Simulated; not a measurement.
AlAs: geometry relaxation

System: AlAs (F-43m, 2 atoms in the cell).
Method: DFT LDA, scalar-relativistic, plane waves, PAW, PAW set soft_1, no spin polarisation.

The structure derives from an entry of the Crystallography Open Database. Figures and captions count atoms from 1; the log counts them from 0 in places.

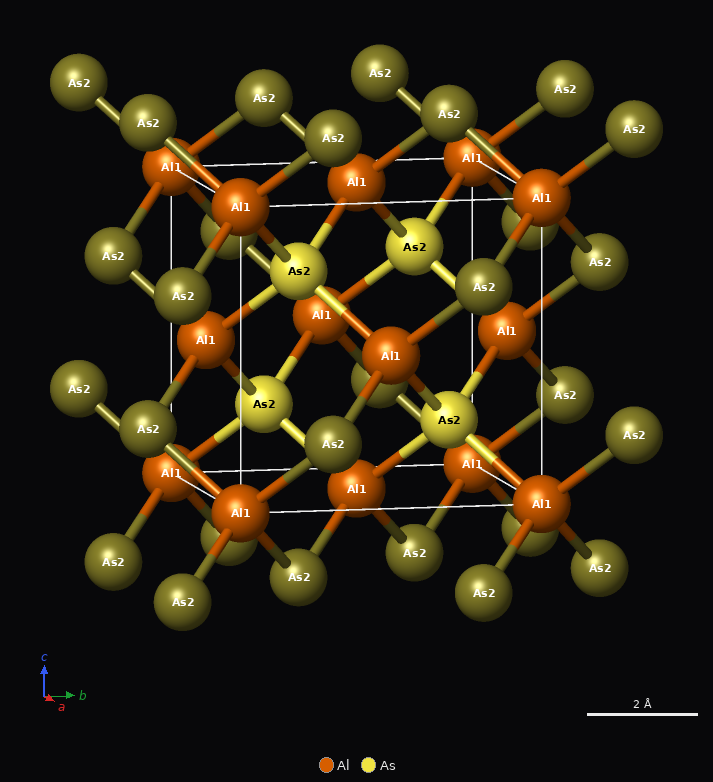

**Figure 1.** The structure as given in the input (ball-and-stick view of the cell 4 times as large as that of the calculation, set on its symmetry axes, seen slightly off an axis; neighbours outside the cell are drawn fainter; atoms are numbered from 1 in the order of the input).

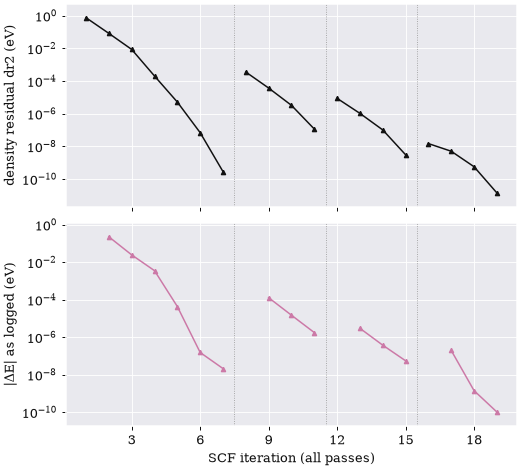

**Figure 2.** Convergence of the self-consistent field: density residual dr2 and size of the energy change against the SCF iteration. The dotted lines part the SCF passes of the relaxation: geometry steps, rejected trials and re-solves on a re-selected basis. The passes take 7, 4, 4 and 4 iterations.

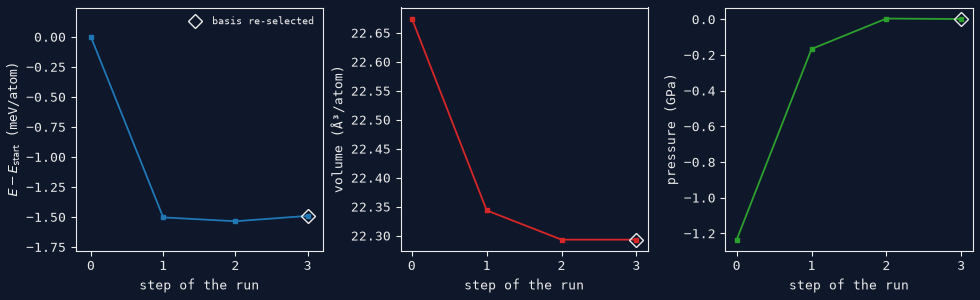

**Figure 3.** Progress of the relaxation, step by step (the first geometry is step 0 here and step 1 in the log).

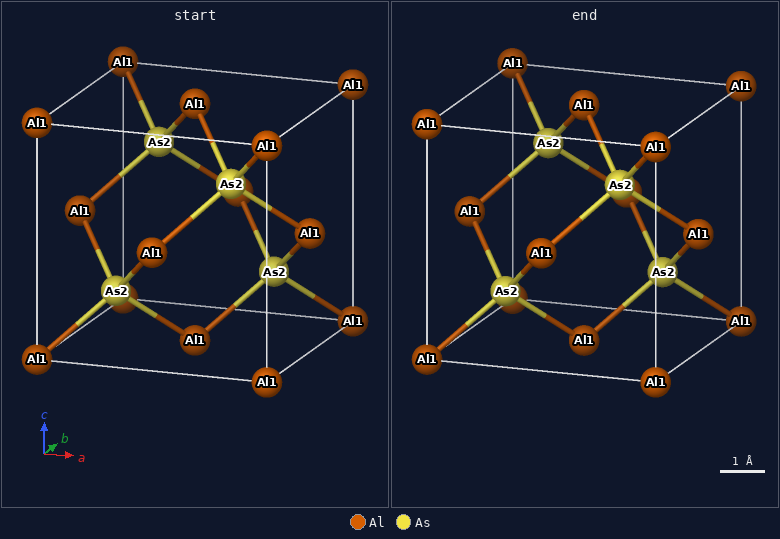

**Figure 4.** Before (left) and after (right) the relaxation, at one scale (ball-and-stick view of the cell 4 times as large as that of the calculation, set on its symmetry axes, seen slightly off an axis). Over 2 geometry steps the energy falls by 1.5 meV per atom. All forces vanish by symmetry, so only the cell relaxes. The pressure goes from −1.23 to 0.00 GPa. The atoms keep their places relative to the cell (all moves are under 0.005 Å). The drawn cell changes as follows: a = b = c 5.661 → 5.629 Å (−0.6 %); the volume changes by −1.7 %. Among the contacts that change: Al1–As2 2.451 → 2.437 Å. The space group stays F-43m (No. 216). A last SCF at the same geometry on a re-selected plane-wave basis shifts the energy by +0.0 meV per atom. (Atoms are counted from 1 in the order of the input.)

The input and output of the run follow.

The input:
```yaml
crystal:
  lattice:
    - [0.0, 2.8304, 2.8304]
    - [2.8304, 0.0, 2.8304]
    - [2.8304, 2.8304, 0.0]
  atoms:
    - { symbol: Al, position: [0.0, 0.0, 0.0] }
    - { symbol: As, position: [0.75, 0.75, 0.75] }
basis:
  ecutwfc: 420
kpoints:
  mp_grid: { grid: [8, 8, 8] }
hamiltonian:
  xc: lda
  pseudopotentials: { kind: paw, paw: { folder: soft_1 } }
scf:
  occupations: { method: gaussian, width: 0.02 }
output:
  forces: true
  stress: true
  eigenvalues: true
relax:
  adjacent_minimum: "off"
  f_tol: 0.005
  max_steps: 80
  cell: { stress_tol: 0.05 }
```

Launch command:
```bash
dft run input.yaml --threads 1 --pin off --max-ram 2048MiB --backend cpu --events-out ev --progress --plain --runs-dir out
```

Output:
```
Warning: [file] the record states the generating functional pbe (its physics header spells it `PBE`), which answers neither for hamiltonian.xc's functional nor for the lda family's — results may be inconsistent (PPs are generated against a specific XC)
Warning: [file] the record states the generating functional pbe (its physics header spells it `PBE`), which answers neither for hamiltonian.xc's functional nor for the lda family's — results may be inconsistent (PPs are generated against a specific XC)
Engine: dft, x86_64-unknown-linux-gnu
Pseudopotentials: kind: paw
Pseudopotential: Al, paw, valence charge 3, recommended cutoff 420 eV (normal), [file]
Pseudopotential: As, paw, valence charge 15, recommended cutoff 420 eV (normal), [file]
Functional definition: SPW92
  exchange = slater_x
  correlation = pw_c
Crystal: 2 atoms, lattice volume = 45.350 Å³
Basis set: ecut = 420 eV, 893 PW (Γ)
Bands: 13, of which v1, the nominal top of the filled ones, is band 9 counted from 1 (8 counted from 0)
Symmetry: 24 space group operations
Space group: F-43m (ITA 216), of the structure as read, at distance tolerance 3.6e-5 Å
k-points: 29 of 512 (time reversal used)
Non-local potential: Al, projectors of the file, l = 0: 2, l = 1: 2, l = 2: 1
Non-local potential: As, projectors of the file, l = 0: 2, l = 1: 2, l = 2: 3, l = 3: 1
PAW form: soft (Blöchl's): semilocal exchange-correlation on the pseudo side does not see the compensation charge
PAW frozen core: Al, regenerated for the run's functional, and the local potential with it (the file was generated under x = pbe(κ = 0.804, μ = 0.2195149727645171), c = pbe(β = 0.06672455060314922))
PAW frozen core: As, regenerated for the run's functional, and the local potential with it (the file was generated under x = pbe(κ = 0.804, μ = 0.2195149727645171), c = pbe(β = 0.06672455060314922))
PAW one-centre angular grid: Al, 110 points (default); XC on 64 Gauss nodes
PAW one-centre angular grid: As, 590 points (default); XC on 64 Gauss nodes
Initial density: superposition of atomic densities (chi_scale 0.1, normalization cell, long waves kept (reshape's long-wave potential 0.00 eV rms))
Initial wavefunctions: pseudopotential atomic-orbital guess
Functional: x = slater, c = lda
SCF iter   1: F=—  HF=-5287.747978 eV  |F-HF|=—  |Δ(HF+E_count)|=         —  Δρ=3.72e-2  dr2=7.57e-1  ethr=3.10e-3  ⟨swp⟩=5.8  Hψ=2323  notcnv=0
preconditioner: auto → none  [insulator: Δε(μ)=1.907 eV  Ē_g=10.126 eV  σ=0.020 eV  W_gap=1.00  n_scr=14 (ndim 8)  ℏωp=15.6 eV  f_vac=0.000  D(μ)=0.00/eV (n_scr^D=0)  ε∞_Penn≈3.4]
SCF iter   2: F=—  HF=-5287.519507 eV  |F-HF|=—  |Δ(HF+E_count)|=   2.28e-1  Δρ=1.57e-2  dr2=8.33e-2  ethr=3.10e-3  ⟨swp⟩=2.1  Hψ=759  notcnv=0
SCF iter   3: F=—  HF=-5287.494717 eV  |F-HF|=—  |Δ(HF+E_count)|=   2.48e-2  Δρ=4.28e-3  dr2=8.68e-3  ethr=4.63e-4  ⟨swp⟩=2.7  Hψ=737  notcnv=0
SCF iter   4: F=—  HF=-5287.491157 eV  |F-HF|=—  |Δ(HF+E_count)|=   3.56e-3  Δρ=8.94e-4  dr2=2.05e-4  ethr=4.82e-5  ⟨swp⟩=2.1  Hψ=749  notcnv=0
SCF iter   5: F=—  HF=-5287.491113 eV  |F-HF|=—  |Δ(HF+E_count)|=   4.36e-5  Δρ=1.74e-4  dr2=5.22e-6  ethr=1.14e-6  ⟨swp⟩=2.5  Hψ=525  notcnv=0
SCF iter   6: F=—  HF=-5287.491113 eV  |F-HF|=—  |Δ(HF+E_count)|=   1.54e-7  Δρ=2.08e-5  dr2=6.99e-8  ethr=5.56e-10  ⟨swp⟩=3.4  Hψ=1518  notcnv=0
SCF iter   7: F=-5287.491113 eV  HF=-5287.491113 eV  |F-HF|=5.01e-10  |Δ(HF+E_count)|=   2.14e-8  Δρ=9.31e-7  dr2=2.90e-10  ethr=3.89e-10  ⟨swp⟩=5.0  Hψ=1726  notcnv=0
SCF 1 converged in 7 iterations: F = -5287.491113 eV  dr2 = 2.90e-10
  greatest PAW one-centre occupation: 0.999 electrons in one spin orbital (limit 2), on the As atom at site 1 (counted from 0), in its partial waves of l = 2
relax step   1: F+E_penalty+E_count = -5287.49111308 eV  Δ(F+E_penalty+E_count) = +0.000e0 eV  max|allowed force component| = 8.558e-17 eV/Å  Δτ_max = 0.0000 Å  P = -1.235 GPa  Ω = 45.350 Å³  (7 SCF iters, dr2 threshold 1.00e-7 eV, accepted)
Crystal: 2 atoms, lattice volume = 44.688 Å³
Initial density: handed on by an earlier stage of this run
Initial wavefunctions: those handed on with the density
iter 1 solved again at ethr=2.16e-6 eV; its pass at ethr=3.10e-3 eV (dr2=3.89e-4 eV) is discarded
SCF iter   1: F=—  HF=-5287.494264 eV  |F-HF|=—  |Δ(HF+E_count)|=         —  Δρ=7.22e-4  dr2=3.60e-4  ethr=2.16e-6  ⟨swp⟩=2.0  Hψ=2613  notcnv=0
preconditioner: auto → none  [insulator: Δε(μ)=1.339 eV  Ē_g=9.945 eV  σ=0.020 eV  W_gap=1.00  n_scr=14 (ndim 8)  ℏωp=15.7 eV  f_vac=0.001  D(μ)=0.00/eV (n_scr^D=0)  ε∞_Penn≈3.5]
SCF iter   2: F=—  HF=-5287.494135 eV  |F-HF|=—  |Δ(HF+E_count)|=   1.29e-4  Δρ=2.80e-4  dr2=3.77e-5  ethr=2.00e-6  ⟨swp⟩=2.2  Hψ=466  notcnv=0
SCF iter   3: F=—  HF=-5287.494120 eV  |F-HF|=—  |Δ(HF+E_count)|=   1.50e-5  Δρ=6.77e-5  dr2=3.29e-6  ethr=2.10e-7  ⟨swp⟩=2.4  Hψ=633  notcnv=0
SCF iter   4: F=-5287.494118 eV  HF=-5287.494118 eV  |F-HF|=3.56e-8  |Δ(HF+E_count)|=   1.78e-6  Δρ=2.07e-5  dr2=1.17e-7  ethr=1.11e-9  ⟨swp⟩=3.3  Hψ=1631  notcnv=0
SCF 2 converged in 4 iterations: F = -5287.494118 eV  dr2 = 1.17e-7
relax step   2: F+E_penalty+E_count = -5287.49411789 eV  Δ(F+E_penalty+E_count) = -3.005e-3 eV  max|allowed force component| = 3.310e-17 eV/Å  Δτ_max = 0.0000 Å  P = -0.166 GPa  Ω = 44.688 Å³  energy of the carried Pulay correction = +8.259e-5 eV  (4 SCF iters, dr2 threshold 2.00e-7 eV, accepted)
Crystal: 2 atoms, lattice volume = 44.587 Å³
iter 1 solved again at ethr=5.23e-8 eV; its pass at ethr=3.10e-3 eV (dr2=9.42e-6 eV) is discarded
SCF iter   1: F=—  HF=-5287.494185 eV  |F-HF|=—  |Δ(HF+E_count)|=         —  Δρ=1.16e-4  dr2=8.81e-6  ethr=5.23e-8  ⟨swp⟩=2.1  Hψ=2532  notcnv=0
preconditioner: auto → none  [insulator: Δε(μ)=1.325 eV  Ē_g=9.953 eV  σ=0.020 eV  W_gap=1.00  n_scr=14 (ndim 8)  ℏωp=15.7 eV  f_vac=0.001  D(μ)=0.00/eV (n_scr^D=0)  ε∞_Penn≈3.5]
SCF iter   2: F=—  HF=-5287.494182 eV  |F-HF|=—  |Δ(HF+E_count)|=   3.00e-6  Δρ=4.91e-5  dr2=1.06e-6  ethr=4.90e-8  ⟨swp⟩=2.4  Hψ=476  notcnv=0
SCF iter   3: F=—  HF=-5287.494182 eV  |F-HF|=—  |Δ(HF+E_count)|=   3.78e-7  Δρ=1.20e-5  dr2=1.03e-7  ethr=5.90e-9  ⟨swp⟩=2.3  Hψ=623  notcnv=0
SCF iter   4: F=-5287.494182 eV  HF=-5287.494182 eV  |F-HF|=5.55e-10  |Δ(HF+E_count)|=   5.57e-8  Δρ=3.53e-6  dr2=3.12e-9  ethr=3.82e-10  ⟨swp⟩=4.0  Hψ=1192  notcnv=0
SCF 3 converged in 4 iterations: F = -5287.494182 eV  dr2 = 3.12e-9
relax step   3: F+E_penalty+E_count = -5287.49418157 eV  Δ(F+E_penalty+E_count) = -6.368e-5 eV  max|allowed force component| = 3.368e-17 eV/Å  Δτ_max = 0.0000 Å  P = +0.005 GPa  Ω = 44.587 Å³  energy of the carried Pulay correction = +9.530e-5 eV  (4 SCF iters, dr2 threshold 6.88e-8 eV, accepted)
Initial wavefunctions: pseudopotential atomic-orbital guess (no wavefunctions were taken with the density)
iter 1 solved again at ethr=1.41e-7 eV; its pass at ethr=3.10e-3 eV (dr2=2.54e-5 eV) is discarded
SCF iter   1: F=—  HF=-5287.494093 eV  |F-HF|=—  |Δ(HF+E_count)|=         —  Δρ=1.09e-5  dr2=1.50e-8  ethr=1.41e-7  ⟨swp⟩=2.9  Hψ=3340  notcnv=0
preconditioner: auto → none  [insulator: Δε(μ)=1.324 eV  Ē_g=9.952 eV  σ=0.020 eV  W_gap=1.00  n_scr=14 (ndim 8)  ℏωp=15.7 eV  f_vac=0.001  D(μ)=0.00/eV (n_scr^D=0)  ε∞_Penn≈3.5]
SCF iter   2: F=—  HF=-5287.494093 eV  |F-HF|=—  |Δ(HF+E_count)|=   1.98e-7  Δρ=5.80e-6  dr2=5.10e-9  ethr=8.31e-11  ⟨swp⟩=2.2  Hψ=632  notcnv=0
SCF iter   3: F=—  HF=-5287.494093 eV  |F-HF|=—  |Δ(HF+E_count)|=   1.42e-9  Δρ=1.49e-6  dr2=5.76e-10  ethr=2.83e-11  ⟨swp⟩=2.0  Hψ=492  notcnv=0
SCF iter   4: F=-5287.494093 eV  HF=-5287.494093 eV  |F-HF|=1.73e-11  |Δ(HF+E_count)|=  1.03e-10  Δρ=3.95e-7  dr2=1.44e-11  ethr=1.00e-12  ⟨swp⟩=4.2  Hψ=1775  notcnv=0
SCF 4 converged in 4 iterations: F = -5287.494093 eV  dr2 = 1.44e-11
relax step   4: F+E_penalty+E_count = -5287.49409272 eV  Δ(F+E_penalty+E_count) = +8.886e-5 eV  max|allowed force component| = 3.558e-17 eV/Å  Δτ_max = 0.0000 Å  P = +0.002 GPa  Ω = 44.587 Å³  stress off target by 1.91e-3 GPa  SCF on the basis re-selected at this cell (its energy is not comparable with the rows above)  (4 SCF iters)
basis re-selected at this cell: Δ(F+E_penalty+E_count) = +8.886e-5 eV, ΔP = -0.003 GPa vs the last step (what re-selecting the basis moved, of the pressure what is left beyond the Pulay correction that the steps carried, after the strain that the cell walked since its last selection, with what the two solves' SCF thresholds leave and, on support functions, any second-order correction that the steps lacked; it is no measure of the basis error at this ecutwfc). This SCF's stress stands 1.91e-3 GPa from its target on what of the cell is left free (relax.cell.stress_tol is 5.00e-2 GPa) and its largest allowed force component is 3.56e-17 eV/Å (relax.f_tol is 5.00e-3 eV/Å): within both
SCF converged after 4 iterations
Free energy (F): -5287.494093 eV
Harris-Foulkes:  -5287.494093 eV  (|F-HF|=1.73e-11)
Internal energy: -5287.494093 eV  (E = F + TS)
E sigma→0 (E₀):  -5287.494093 eV
Fermi energy:    6.707099 eV
--- Per-component energies (eV) ---
  E_band       = -274.265823
  E_kinetic    = 121.813557
  E_local      = -2373.729181  (includes V_loc(G=0)·N_el)
  E_nonlocal   = -378.880893
  E_hartree    = 1291.380282
  E_xc         = -107.992280
  E_vxc        = -103.983246  (∫ρ·V_xc dr)
  E_paw        = -2377.620210  (= ΣΔE_a)
  E_vpaw       = -122.246685  (= ΣTr[D̂ρ^β])
  E_aug_tail   = -0.000017  (compensation charges beyond the density's cutoff)
  E_ewald      = -1464.596296
  E_core_change = 2.130946  (= ΣΔE_core)
  E_smearing   = -0.000000  (= −TS)
  E_closure    = 0.000000  (closes the sum)
  Σ components = -5287.494093   (vs F -5287.494093, Δ=0.00e0)
--- Forces (eV/Å), atoms counted from 1 ---
  atom   1  Al    -0.00000000     0.00000000     0.00000000
  atom   2  As     0.00000000     0.00000000     0.00000000
  max |Σ_I F_I| component: 7.22e-17 eV/Å
--- Stress (GPa, compression-positive) ---
        0.001913      -0.000000      -0.000000
       -0.000000       0.001913      -0.000000
       -0.000000      -0.000000       0.001913
  P = ⅓ Tr σ = 0.0019 GPa (0.019 kbar)
--- Band table (eV; the first three rows and the last of 29) ---
  k-point 0: bands = ["-28.4862", "-28.4862", "-28.4862", "-28.4750", "-28.4750", "-5.9580", "6.0452", "6.0452", "6.0452", "8.0291", "10.3419", "10.3419", "10.3419"]
  k-point 1: bands = ["-28.4861", "-28.4860", "-28.4860", "-28.4750", "-28.4750", "-5.8029", "4.5865", "5.8826", "5.8826", "8.7979", "10.6260", "10.6260", "10.7304"]
  k-point 2: bands = ["-28.4860", "-28.4857", "-28.4857", "-28.4750", "-28.4750", "-5.3724", "2.6026", "5.5623", "5.5623", "8.6131", "10.9623", "10.9623", "12.4703"]
  k-point 28: bands = ["-28.4858", "-28.4854", "-28.4842", "-28.4753", "-28.4745", "-3.9273", "0.9120", "2.7924", "3.1611", "10.3065", "11.7059", "11.7313", "12.0531"]
--- Relaxed structure (3 steps of the walk, 3 accepted, 1 SCFs on fresh bases) ---
  F+E_penalty+E_count = -5287.49409272 eV   max|allowed force component| = 3.558e-17 eV/Å   (the final SCF, on the basis selected at the relaxed cell)
  cell:  # Å, volume = 44.5866 Å³
    - [1.6305190505265886e-33, 2.8144367109576156, 2.8144367109576156]
    - [2.8144367109576156, -6.369215041119489e-34, 2.8144367109576156]
    - [2.8144367109576156, 2.8144367109576156, 1.8088570716779344e-33]
  atoms:
    - { symbol: Al, position: [1.9102060074413806e-34, -5.666826356027398e-34, -2.1370208209409132e-34] }
    - { symbol: As, position: [0.75, 0.75, 0.75] }
```

Trajectory as extended XYZ (Å, eV, eV/Å), 4 frames, from step=1 to step=4:
```
2
Lattice="0.0000 2.8304 2.8304 2.8304 0.0000 2.8304 2.8304 2.8304 0.0000" Properties=species:S:1:pos:R:3:forces:R:3 step=1 energy=-5287.49111 pressure_GPa=-1.23
Al    0.0000    0.0000    0.0000    0.0000   0.0000   0.0000
As    4.2456    4.2456    4.2456    0.0000   0.0000   0.0000
2
Lattice="0.0000 2.8166 2.8166 2.8166 0.0000 2.8166 2.8166 2.8166 0.0000" Properties=species:S:1:pos:R:3:forces:R:3 step=2 energy=-5287.49412 pressure_GPa=-0.17
Al    0.0000    0.0000    0.0000    0.0000   0.0000   0.0000
As    4.2248    4.2248    4.2248    0.0000   0.0000   0.0000
2
Lattice="0.0000 2.8144 2.8144 2.8144 0.0000 2.8144 2.8144 2.8144 0.0000" Properties=species:S:1:pos:R:3:forces:R:3 step=3 energy=-5287.49418 pressure_GPa=0.00
Al    0.0000    0.0000    0.0000    0.0000   0.0000   0.0000
As    4.2217    4.2217    4.2217    0.0000   0.0000   0.0000
2
Lattice="0.0000 2.8144 2.8144 2.8144 0.0000 2.8144 2.8144 2.8144 0.0000" Properties=species:S:1:pos:R:3:forces:R:3 step=4 energy=-5287.49409 pressure_GPa=0.00
Al    0.0000    0.0000    0.0000    0.0000   0.0000   0.0000
As    4.2217    4.2217    4.2217    0.0000   0.0000   0.0000
```

Summary:

```tsv
quantity	value
outcome	converged
space group (tolerance 0.01 Å)	F-43m (216)
electrons treated	18
free energy	−5287.4941 eV
Fermi energy	6.707 eV
gap on the k-point mesh	1.32 eV
pressure	0.00 GPa
final volume	44.59 Å³
largest force (length of the vector) at the end	under 0.001 eV/Å
final cell	a = 3.980 Å, b = 3.980 Å, c = 3.980 Å, α = 60.00°, β = 60.00°, γ = 60.00°
hardware	1 thread of AMD EPYC (Zen 3), 32 GiB of memory available, shared host
wall time	5.8 s
peak memory	0.36 GiB
```

Remarks:

The program warns: the PAW datasets were made with another functional.
